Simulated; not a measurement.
## Single-point calculation of Fe$_{13}$Co$_{3}$ (part 2 of 2)

The same run, continued: Fe$_{13}$Co$_{3}$ (P4/mmm, 16 atoms in the cell); DFT PBEsol, scalar-relativistic, plane waves, PAW, spin-polarised; cutoff 420 eV, 4×4×4 k-mesh, Gaussian smearing of 0.1 eV, collinear spins. The structure derives from a Materials Project entry.

Geometry of the input (Å; fractional positions):
```
5.6927  0.0000  0.0000
0.0000  5.6927  0.0000
0.0000  0.0000  5.6911
Fe 0.5000  0.0000  0.5000
Fe 0.7483  0.2517  0.7523
Fe 0.2517  0.7483  0.2477
Fe 0.2517  0.7483  0.7523
Fe 0.2517  0.2517  0.7523
Fe 0.0000  0.0000  0.5000
Fe 0.7483  0.2517  0.2477
Fe 0.7483  0.7483  0.7523
Fe 0.7483  0.7483  0.2477
Fe 0.0000  0.5000  0.5000
Fe 0.5000  0.0000  0.0000
Fe 0.2517  0.2517  0.2477
Fe 0.0000  0.5000  0.0000
Co 0.0000  0.0000  0.0000
Co 0.5000  0.5000  0.5000
Co 0.5000  0.5000  0.0000
```

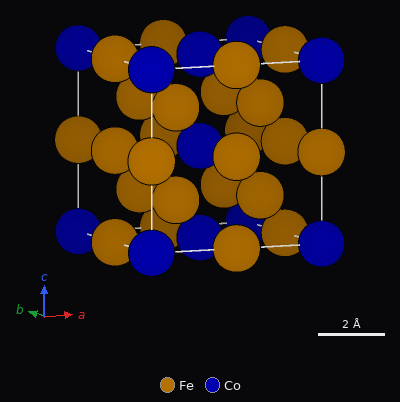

*The structure (spheres-only view of the cell of the calculation, seen slightly off an axis). An atom can appear more than once, as a periodic image.*

The program's output, continued:
```
--- Per-component energies (eV) ---
  E_band       = -3618.304982
  E_kinetic    = 5904.924605
  E_local      = -35872.455952  (includes V_loc(G=0)·N_el)
  E_nonlocal   = 4236.616504
  E_hartree    = 15011.057338
  E_xc         = -1990.475964
  E_vxc        = -2575.006280  (∫ρ·V_xc dr)
  E_paw        = -21807.505599  (= ΣΔE_a)
  E_vpaw       = -5334.511489  (= ΣTr[D̂ρ^β])
  E_aug_tail   = 0.008795  (compensation charges beyond the density's cutoff)
  E_ewald      = -38598.911689
  E_core_change = 2.894879  (= ΣΔE_core)
  E_smearing   = -0.052632  (= −TS)
  E_closure    = 0.000000  (closes the sum)
  Σ components = -73113.899712   (vs F -73113.899712, Δ=0.00e0)
--- Forces (eV/Å), atoms counted from 1 ---
  atom   1  Fe    -0.00000000    -0.00000000    -0.00000000
  atom   2  Fe     0.11143927    -0.11143927    -0.14192194
  atom   3  Fe    -0.11143927     0.11143927     0.14192194
  atom   4  Fe    -0.11143927     0.11143927    -0.14192194
  atom   5  Fe    -0.11143927    -0.11143927    -0.14192194
  atom   6  Fe     0.00000000     0.00000000     0.00000000
  atom   7  Fe     0.11143927    -0.11143927     0.14192194
  atom   8  Fe     0.11143927     0.11143927    -0.14192194
  atom   9  Fe     0.11143927     0.11143927     0.14192194
  atom  10  Fe     0.00000000     0.00000000     0.00000000
  atom  11  Fe     0.00000000    -0.00000000    -0.00000000
  atom  12  Fe    -0.11143927    -0.11143927     0.14192194
  atom  13  Fe     0.00000000     0.00000000     0.00000000
  atom  14  Co     0.00000000     0.00000000     0.00000000
  atom  15  Co    -0.00000000    -0.00000000    -0.00000000
  atom  16  Co     0.00000000    -0.00000000    -0.00000000
  max |Σ_I F_I| component: 5.55e-17 eV/Å
--- Stress (GPa, compression-positive) ---
       -9.344608       0.000000       0.000000
        0.000000      -9.344608      -0.000000
        0.000000      -0.000000      -9.646619
  P = ⅓ Tr σ = -9.4453 GPa (-94.453 kbar)
--- Band table (eV; the first three rows and the last of 36) ---
  k-point 0 ↑: bands = ["-77.9014", "-77.8794", "-77.8787", "-69.9888", "-69.9754", "-69.9754", "-69.9754", "-69.9703", "-69.9703", "-69.9703", "-69.9654", "-69.7038", "-69.7005", "-69.6958", "-69.6452", "-69.6419", "-41.3293", "-41.2864", "-41.2824", "-41.2824", "-41.2700", "-41.2700", "-41.2634", "-41.2559", "-41.2559", "-36.2488", "-36.2484", "-36.2484", "-36.2458", "-36.2370", "-36.2370", "-36.2361", "-36.2094", "-36.2094", "-36.1957", "-36.1738", "-36.1734", "-36.1603", "-36.1603", "-36.1577",
      "-36.1446", "-36.1335", "-36.1114", "-36.1114", "-36.1009", "-36.0855", "-36.0855", "-36.0665", "-36.0612", "-35.8859", "-35.8777", "-35.8777", "-35.8728", "-35.8728", "-35.8578", "-35.8327", "-35.8327", "-35.8293", "-35.7921", "-35.7921", "-35.7723", "-35.7657", "-35.7657", "-35.7499", "9.3168", "12.8434", "12.8728", "12.9313", "12.9671", "12.9671", "12.9677", "13.0648", "13.0683", "13.0939", "13.1201", "13.1204", "13.1204", "13.1741", "13.2138", "14.3564",
      "14.4129", "14.4129", "14.4412", "14.4412", "14.5054", "14.5150", "14.5150", "14.5177", "14.6227", "14.6227", "14.6245", "14.7896", "14.8491", "14.8491", "14.8506", "14.8581", "14.9920", "15.4608", "15.4795", "15.4795", "15.7802", "15.8324", "15.8606", "15.8606", "15.8610", "15.8610", "15.8871", "15.8871", "15.9186", "16.0022", "16.0022", "16.1217", "16.4219", "16.4569", "16.5371", "16.5622", "16.6085", "16.6303", "16.6443", "16.6496",
      "16.6831", "16.6831", "16.7907", "16.7967", "16.7967", "16.8991", "16.9198", "16.9208", "16.9208", "16.9214", "16.9549", "16.9555", "16.9579", "17.0162", "17.0190", "17.1272", "17.7320", "17.7320", "17.7865", "17.8786", "17.9570", "17.9655", "17.9761", "17.9761", "17.9775", "18.0075", "18.1050", "18.1050", "18.1234", "18.1816", "18.1816", "18.1870", "18.1870", "18.2368", "18.2368", "18.2636", "18.2991", "24.6056", "24.8331", "24.8792",
      "24.8802", "24.8802", "24.9800", "26.1990", "26.1990", "26.1997", "26.2173", "26.2175", "26.2175", "27.4379", "27.4379", "27.4468", "27.9812", "28.2979", "33.1795", "33.1825", "34.2201", "34.3645", "34.3645", "34.3995", "34.4900", "34.4900", "34.4978", "34.4978", "34.5649", "34.5649", "34.6393", "34.6616", "34.8495", "34.9297", "35.0623", "35.0887"]
  k-point 1 ↑: bands = ["-77.9013", "-77.8794", "-77.8787", "-69.9869", "-69.9773", "-69.9747", "-69.9747", "-69.9710", "-69.9710", "-69.9696", "-69.9661", "-69.7037", "-69.7004", "-69.6957", "-69.6453", "-69.6419", "-41.3239", "-41.2918", "-41.2824", "-41.2824", "-41.2699", "-41.2699", "-41.2633", "-41.2560", "-41.2560", "-36.2534", "-36.2417", "-36.2417", "-36.2405", "-36.2255", "-36.2255", "-36.2225", "-36.2110", "-36.2110", "-36.1910", "-36.1761", "-36.1758", "-36.1561", "-36.1538", "-36.1538",
      "-36.1503", "-36.1398", "-36.1323", "-36.1323", "-36.1084", "-36.1011", "-36.1011", "-36.0657", "-36.0619", "-35.8762", "-35.8674", "-35.8674", "-35.8591", "-35.8591", "-35.8565", "-35.8297", "-35.8297", "-35.8233", "-35.7980", "-35.7980", "-35.7832", "-35.7736", "-35.7736", "-35.7528", "9.6354", "11.8690", "12.9388", "13.0170", "13.0482", "13.0482", "13.0657", "13.1812", "13.1883", "13.1920", "13.2131", "13.2131", "13.2249", "13.2878", "13.6462", "14.1722",
      "14.2466", "14.3398", "14.3704", "14.3704", "14.3968", "14.3968", "14.4948", "14.5661", "14.5661", "14.6439", "14.7044", "14.8075", "14.8075", "14.9544", "15.0052", "15.0052", "15.3792", "15.4349", "15.4349", "15.5127", "15.5127", "15.5520", "15.5693", "15.6231", "15.6404", "15.6404", "15.9587", "16.0943", "16.1071", "16.1395", "16.1395", "16.1849", "16.2239", "16.2239", "16.3634", "16.3940", "16.3940", "16.4483", "16.5298", "16.5807",
      "16.6926", "16.6926", "16.7887", "16.7887", "16.7923", "16.8159", "16.8676", "16.9023", "16.9203", "16.9229", "16.9476", "16.9483", "16.9623", "17.0277", "17.0939", "17.0939", "17.1044", "17.1468", "17.3125", "17.5842", "17.5842", "17.6891", "17.8538", "17.9620", "17.9620", "17.9775", "18.0266", "18.0653", "18.0653", "18.1253", "18.2449", "18.3512", "18.3512", "18.4113", "19.7069", "19.7971", "19.7971", "23.8431", "23.8431", "24.8446",
      "24.9275", "25.5234", "25.5693", "25.6286", "25.6419", "25.8362", "25.8362", "25.9416", "28.0257", "28.0257", "28.7653", "28.7653", "29.4414", "29.7014", "31.1299", "31.4225", "31.4225", "31.5246", "31.8459", "31.8459", "33.2709", "34.1184", "34.1511", "34.1511", "34.3909", "34.6855", "34.6884", "34.6884", "34.9075", "35.3554", "35.6786", "35.6934"]
  k-point 2 ↑: bands = ["-77.9013", "-77.8794", "-77.8787", "-69.9827", "-69.9816", "-69.9732", "-69.9732", "-69.9725", "-69.9725", "-69.9682", "-69.9675", "-69.7036", "-69.7004", "-69.6957", "-69.6454", "-69.6419", "-41.3152", "-41.3006", "-41.2823", "-41.2823", "-41.2698", "-41.2698", "-41.2633", "-41.2562", "-41.2562", "-36.2557", "-36.2373", "-36.2320", "-36.2320", "-36.2239", "-36.2239", "-36.1901", "-36.1899", "-36.1899", "-36.1858", "-36.1832", "-36.1809", "-36.1786", "-36.1711", "-36.1711",
      "-36.1547", "-36.1324", "-36.1324", "-36.1280", "-36.1280", "-36.1279", "-36.1231", "-36.0641", "-36.0635", "-35.8675", "-35.8579", "-35.8579", "-35.8500", "-35.8437", "-35.8437", "-35.8223", "-35.8223", "-35.8169", "-35.8067", "-35.8067", "-35.7982", "-35.7852", "-35.7852", "-35.7561", "10.5020", "10.5904", "13.0804", "13.1646", "13.1983", "13.2081", "13.2081", "13.2177", "13.2177", "13.2533", "13.4521", "13.5059", "13.5387", "13.6454", "13.6483", "13.6763",
      "13.6921", "13.7750", "14.3510", "14.3510", "14.3525", "14.3525", "14.7789", "14.8955", "14.8955", "14.9467", "14.9657", "14.9657", "14.9759", "15.0108", "15.0689", "15.1604", "15.2008", "15.2008", "15.2592", "15.2592", "15.4006", "15.4129", "15.4779", "15.4779", "15.5255", "15.5255", "15.7384", "15.7384", "15.7461", "15.7643", "15.7643", "15.8677", "16.0835", "16.1279", "16.2960", "16.4659", "16.4759", "16.4759", "16.5012", "16.5012",
      "16.5260", "16.5266", "16.5563", "16.8102", "16.8289", "16.8864", "16.9058", "16.9352", "16.9371", "16.9879", "16.9879", "17.0180", "17.0180", "17.0338", "17.0695", "17.0822", "17.3751", "17.3970", "17.4719", "17.5870", "17.5870", "17.6120", "17.6167", "17.6167", "17.7000", "17.7590", "18.1050", "18.1731", "18.2471", "18.2471", "18.2489", "18.2789", "18.2789", "18.3237", "21.6746", "21.6746", "21.7209", "21.7209", "22.3531", "22.5157",
      "25.0278", "25.0969", "25.0980", "25.1734", "27.9561", "27.9693", "28.1836", "28.1836", "28.2886", "28.2886", "28.3045", "28.3896", "29.5534", "29.5534", "29.6641", "29.6641", "31.4057", "31.4057", "31.5260", "31.5260", "32.1578", "32.2509", "32.3235", "32.6259", "33.5319", "33.5997", "35.3329", "35.3505", "35.3505", "35.3581", "35.4470", "35.5085"]
  k-point 17 ↓: bands = ["-75.7171", "-75.6671", "-75.6506", "-67.0157", "-67.0157", "-67.0130", "-67.0130", "-67.0091", "-67.0072", "-67.0065", "-67.0061", "-66.9295", "-66.9295", "-66.9222", "-66.9222", "-66.8602", "-39.1802", "-39.1581", "-39.1581", "-39.1349", "-39.1057", "-39.1057", "-39.0974", "-39.0974", "-39.0959", "-33.3681", "-33.3603", "-33.3538", "-33.3536", "-33.3536", "-33.3510", "-33.3486", "-33.3447", "-33.3447", "-33.3434", "-33.3348", "-33.3279", "-33.3107", "-33.3107", "-33.3093",
      "-33.2577", "-33.2577", "-33.2516", "-33.2516", "-33.2516", "-33.2495", "-33.2467", "-33.2467", "-33.2451", "-33.1055", "-33.1035", "-33.1006", "-33.0922", "-33.0899", "-33.0899", "-33.0896", "-33.0896", "-33.0812", "-33.0783", "-33.0753", "-33.0728", "-33.0505", "-33.0406", "-33.0406", "12.7471", "12.7927", "12.8419", "12.9791", "12.9791", "13.0361", "13.0361", "13.0751", "15.7739", "15.8369", "15.8496", "15.8851", "15.9097", "15.9177", "15.9977", "15.9977",
      "16.0013", "16.0013", "16.0617", "16.0836", "16.0836", "16.0974", "16.0974", "16.2105", "16.2396", "16.2633", "16.3170", "16.3170", "16.3276", "16.3276", "16.4334", "16.4555", "16.4555", "16.6004", "16.6526", "16.6861", "16.6861", "16.7240", "16.7279", "16.7347", "16.7372", "16.7676", "16.7913", "16.7913", "16.8000", "16.8062", "16.8063", "16.8063", "19.0090", "19.0128", "19.0167", "19.0173", "19.0208", "19.0236", "19.2907", "19.2907",
      "19.2910", "19.3087", "19.3087", "19.3500", "19.3958", "19.4495", "19.4495", "19.6463", "19.6463", "19.6623", "19.6623", "19.6653", "19.6667", "19.6742", "19.6742", "19.6833", "19.6838", "19.6966", "19.6966", "19.7429", "19.7500", "19.7518", "19.7518", "19.7768", "19.9475", "19.9475", "20.0084", "20.0309", "20.0309", "20.0629", "20.1085", "20.1529", "25.5555", "25.7097", "25.7097", "25.7142", "25.7628", "25.7628", "25.7714", "25.8339",
      "25.8381", "25.8661", "25.8946", "25.9450", "25.9450", "26.0048", "26.0048", "26.1037", "27.6044", "27.6402", "27.6897", "27.9784", "27.9784", "28.0305", "28.0305", "28.0668", "34.0693", "34.0693", "34.0795", "34.1127", "34.1127", "34.1231", "34.1535", "34.2326", "34.3111", "34.3111", "34.3129", "34.3361", "34.3387", "34.3387", "34.3500", "34.3867"]
--- Löwdin populations: 16 sites ---
  site symbol       q [e]    m [muB]
     0     Fe     15.8036     2.4164
     1     Fe     15.7628     2.5787
     2     Fe     15.7628     2.5787
     3     Fe     15.7628     2.5787
     4     Fe     15.7628     2.5787
     5     Fe     15.7910     2.4649
     6     Fe     15.7628     2.5787
     7     Fe     15.7628     2.5787
     8     Fe     15.7628     2.5787
     9     Fe     15.8036     2.4164
    10     Fe     15.8252     2.3584
    11     Fe     15.7628     2.5787
    12     Fe     15.8252     2.3584
    13     Co     16.7177     1.7775
    14     Co     16.7286     1.7671
    15     Co     16.7370     1.7490
  spilling = 0.014154 (of n_electrons = 259.000000)
```

Summary:

```tsv
quantity	value
outcome	converged
space group (tolerance 0.01 Å)	P4/mmm (123)
electrons treated	259
free energy	−73113.8997 eV
Fermi energy	18.025 eV
gap on the k-point mesh	none (metallic)
net moment of the cell	36.70 μB
integrated absolute moment	38.73 μB
pressure	−9.45 GPa
largest force (length of the vector)	0.212 eV/Å
hardware	4 threads of Intel Xeon (Granite Rapids), 192 GiB of memory available, shared host
wall time	25 s (CPU time 95 s)
peak memory	1.6 GiB
```

The cell is under a tension of 9.4 GPa at this level, so it is not at its volume of zero pressure.
